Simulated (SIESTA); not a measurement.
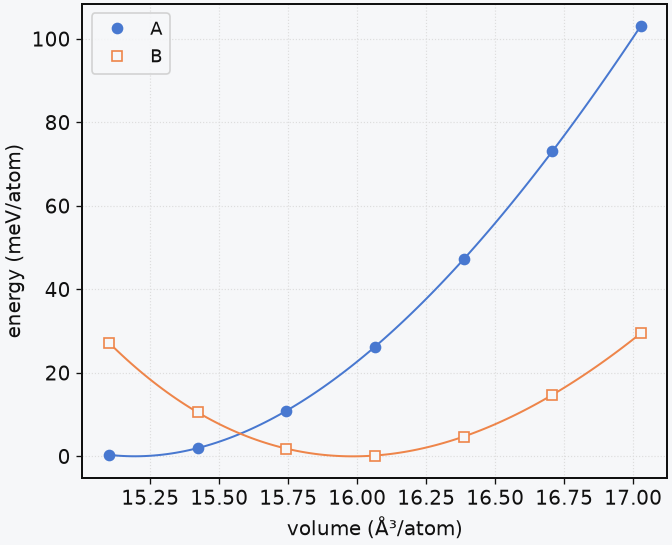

The figure compares two calculations of the energy against volume, each curve from its own zero. The first is for AgRh, space group P-6m2 (No. 187).

The cell holds 2 atoms.

How it was computed, with SIESTA 5.4.2: DFT in numerical atomic orbitals with pseudopotentials, no spin polarisation; energies at scaled volumes of the given cell, shape and fractions fixed, counted from the fit's minimum, third-order Birch-Murnaghan fit. Level: PBE.

| setting | value |
| --- | --- |
| k mesh | 11×11×6 |
| occupations | Fermi–Dirac |
| smearing width | 0.05 eV |
| potentials | PseudoDojo 0.4 standard, converted to PSML, two zetas on semicore shells |
| program settings | basis DZP, mesh cutoff 800 Ry |

In the second, the level changes from PBE to PBEsol.

> Which of A and B is the second calculation, and what did the change do?

A. The equilibrium volume falls from 15.98 to 15.19 Å³/atom (−4.9 %) and the bulk modulus rises from 158 to 190 GPa (+20 %).

For both, limits of the calculation: mulliken charges of long orbitals; short basis over semicore shells; the atomic fractions, and in a volume scan the shape, are frozen while scaling, which makes layered, chain and framework solids too stiff.

V0 and the bulk modulus come from third-order Birch–Murnaghan fits.

Wall-clock times with 2 atoms in the input: PBEsol single point (7 runs), 69 to 81 s each; PBE single point (7 runs), 73 to 82 s each; PBEsol equation of state, 8.8 min; PBE equation of state, 9.1 min. They ran on one thread of Arm Neoverse V1. The times give a sense of scale, and aren't a controlled comparison. The hosts were shared, so the times are rough.
